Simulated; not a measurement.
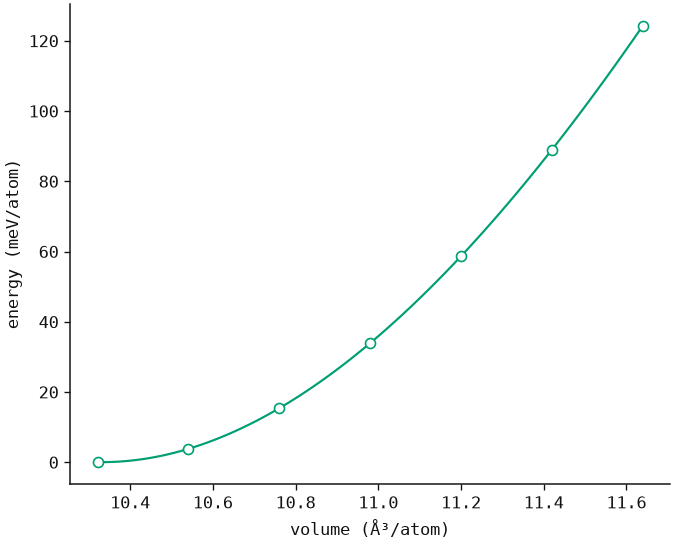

The picture above shows the energy against volume.

Computed with an electronic-structure code: plane-wave DFT, no spin polarisation; energies at scaled volumes of the given cell, shape and fractions fixed, counted from the fit's minimum, third-order Birch-Murnaghan fit. Level: LDA.

For which of these solids was it computed?
A. NbW, Cmmm (No. 65)
B. Hf, P6/mmm (No. 191)
C. ZrTiN₂, R-3m (No. 166)

C, ZrTiN₂: energy from 0 meV/atom to 124 meV/atom, V0 10.33 Å³/atom, B0 297 GPa. The others give: Hf, energy from 0 meV/atom to 105 meV/atom, V0 20.64 Å³/atom, B0 121 GPa; NbW, energy from 1 meV/atom to 138 meV/atom, V0 16.12 Å³/atom, B0 262 GPa.

For Hf, limits of the calculation: the fit and the printed pressures may not fully agree, or the minimum may lie near the end of the range; the atomic fractions, and in a volume scan the shape, are frozen while scaling, which makes layered, chain and framework solids too stiff.

For NbW, limits of the calculation: the atomic fractions, and in a volume scan the shape, are frozen while scaling, which makes layered, chain and framework solids too stiff.

For ZrTiN₂, limits of the calculation: the fit and the printed pressures may not fully agree, or the minimum may lie near the end of the range; the atomic fractions, and in a volume scan the shape, are frozen while scaling, which makes layered, chain and framework solids too stiff.

Time and hardware: 3 timed runs behind this (LDA equation of state; inputs of 2 to 4 atoms) took 13 to 25 s of wall time each, on 1 to 2 threads of various Arm Neoverse and Intel Xeon processors. The hosts were shared, and the program was a development build.
